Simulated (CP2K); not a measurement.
# Energy of BiTe along an even scaling of the cell

System: BiTe (Fm-3m, 2 atoms in the cell).
Method: Kohn-Sham DFT of a periodic cell, PBE, GTH-PBE with UZH-TZVP basis, no spin polarisation (CP2K 2026.2).

The 6 runs differ only in the geometry, by an even scaling of the cell at fixed fractional positions. The structure derives from an entry of the Crystallography Open Database.

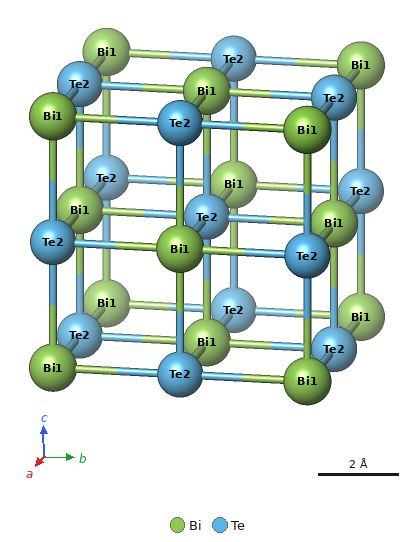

Figure 1. The structure of run 4 (ball-and-stick view of the cell 4 times as large as that of the calculation, set on its symmetry axes, seen slightly off an axis; atoms are numbered from 1 in the order of the input).

## Input of run 4
```
&GLOBAL
  PROJECT bite_eos
  RUN_TYPE ENERGY_FORCE
  PRINT_LEVEL LOW
&END GLOBAL
&FORCE_EVAL
  METHOD QS
  STRESS_TENSOR ANALYTICAL
  &DFT
    BASIS_SET_FILE_NAME BASIS_MOLOPT_UZH
    POTENTIAL_FILE_NAME POTENTIAL_UZH
    WFN_RESTART_FILE_NAME previous-RESTART.kp
    &MGRID
      CUTOFF 450
      REL_CUTOFF 60
      NGRIDS 5
    &END MGRID
    &QS
      METHOD GPW
      EPS_DEFAULT 1.0E-10
    &END QS
    &KPOINTS
      SCHEME MONKHORST-PACK 7 7 7
      GAMMA_CENTERED T
      SYMMETRY T
      SYMMETRY_BACKEND SPGLIB
    &END KPOINTS
    &SCF
      SCF_GUESS RESTART
      EPS_SCF 1.0E-6
      MAX_SCF 100
      ADDED_MOS 10
      CHOLESKY OFF
      EPS_EIGVAL 1.0E-7
      &DIAGONALIZATION ON
        ALGORITHM STANDARD
      &END DIAGONALIZATION
      &MIXING ON
        METHOD BROYDEN_MIXING
        ALPHA 0.4
        BETA 1.5
        NBUFFER 8
      &END MIXING
      &SMEAR ON
        METHOD FERMI_DIRAC
        ELECTRONIC_TEMPERATURE 580.23
      &END SMEAR
    &END SCF
    &XC
      &XC_FUNCTIONAL
        &GGA_X_PBE
        &END GGA_X_PBE
        &GGA_C_PBE
        &END GGA_C_PBE
      &END XC_FUNCTIONAL
    &END XC
    &PRINT
      &KPOINTS ON
      &END KPOINTS
      &MULLIKEN ON
      &END MULLIKEN
      &MO ON
        ENERGIES T
        OCCUPATION_NUMBERS T
        &EACH
          QS_SCF 0
        &END EACH
        ADD_LAST NUMERIC
      &END MO
    &END PRINT
  &END DFT
  &SUBSYS
    &CELL
      A 4.6052796439 0.0000000000 0.0000000000
      B 2.3026398219 3.9882891632 0.0000000000
      C 2.3026398219 1.3294297211 3.7601950835
      PERIODIC XYZ
    &END CELL
    &COORD
      SCALED
      Bi  0.0000000000 0.0000000000 0.0000000000
      Te  0.5000000000 0.5000000000 0.5000000000
    &END COORD
    &KIND Bi
      BASIS_SET TZVP-MOLOPT-PBE-GTH-q5
      POTENTIAL GTH-PBE-q5
    &END KIND
    &KIND Te
      BASIS_SET TZVP-MOLOPT-PBE-GTH-q6
      POTENTIAL GTH-PBE-q6
    &END KIND
    &PRINT
      &ATOMIC_COORDINATES ON
      &END ATOMIC_COORDINATES
      &CELL ON
      &END CELL
      &SYMMETRY ON
      &END SYMMETRY
    &END PRINT
  &END SUBSYS
  &PRINT
    &FORCES ON
    &END FORCES
    &STRESS_TENSOR ON
    &END STRESS_TENSOR
  &END PRINT
&END FORCE_EVAL
```

Command:
```bash
OMP_NUM_THREADS=1 cp2k.psmp -i bite_eos.inp -o bite_eos.out
```

Run 2 differs from it as follows:
```diff
-      A 4.6052796439 0.0000000000 0.0000000000
-      B 2.3026398219 3.9882891632 0.0000000000
-      C 2.3026398219 1.3294297211 3.7601950835
+      A 4.5131492288 0.0000000000 0.0000000000
+      B 2.2565746144 3.9085018832 0.0000000000
+      C 2.2565746144 1.3028339611 3.6849709146
```

## Results, with one run withheld

| run | volume per atom (Å³) | free energy per atom, from the lowest run given (meV) | pressure (GPa) |
| --- | --- | --- | --- |
| 1 | 31.824 | 45.26 | 5.20 |
| 2 | 32.501 | ? | ? |
| 3 | 33.178 | 12.73 | 2.59 |
| 4 | 34.532 | 0.10 | 0.48 |
| 5 | 35.209 | 0.00 | −0.42 |
| 6 | 35.886 | 3.49 | −1.22 |

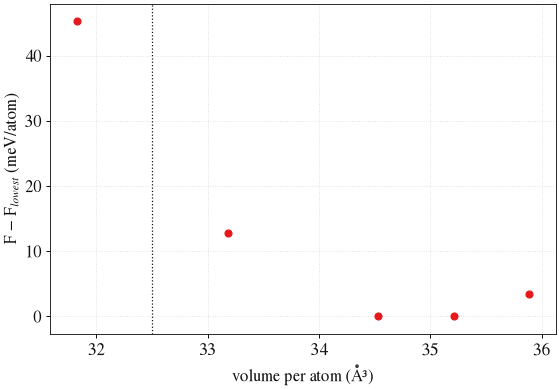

Figure 2. Free energy per atom of the runs given; the dotted line marks run 2.

Estimate the energy of run 2 from the others.

A cubic polynomial in V^(−2/3) (the Birch–Murnaghan form), fitted to the 5 runs given, misses them by under 0.01 meV per atom. With x = V^(−2/3) − 0.09515 Å⁻², it reads F = 2.4232 + 3840.5 x + 1.3009e+06 x² + 3.735e+06 x³ (meV per atom). At run 2 it gives 26.23 meV per atom, and the run itself gives 26.23. The slope of the fit gives a pressure −dF/dV of 3.83 GPa there, and the run prints 3.82 GPa. The fit has its minimum at 34.885 Å³ per atom, where V d²F/dV² gives 46 GPa: the bulk modulus at this level, since symmetry fixes the shape and the positions.

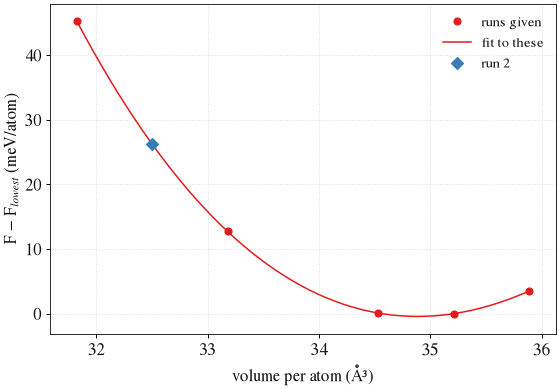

Figure 3. The fit and the withheld run.

## Some lines of the output (run 2)
```
[...]
 CELL| Volume [angstrom^3]:                                            65.001606
 CELL_REF| Volume [angstrom^3]:                                        65.001606
                        Smear method:                                FERMI_DIRAC
  Step     Update method      Time    Convergence         Total energy    Change
  Fermi energy:                                                 0.20171753592526
  Total energy:                                               -13.65300237873572
  Total energy (extrapolated to T->0):                        -13.65262768328223
 MO| E(Fermi):            0.201718 a.u.          5.489013 eV
```

Notes: Spin–orbit coupling is left out, which matters for Bi.

Run times: 6 timed runs behind this (PBE single point; inputs of 2 atoms) took 21 to 29 s of wall time each (median 25 s), on one thread of Intel Xeon 6975P-C (Granite Rapids). The hosts were shared with other jobs.
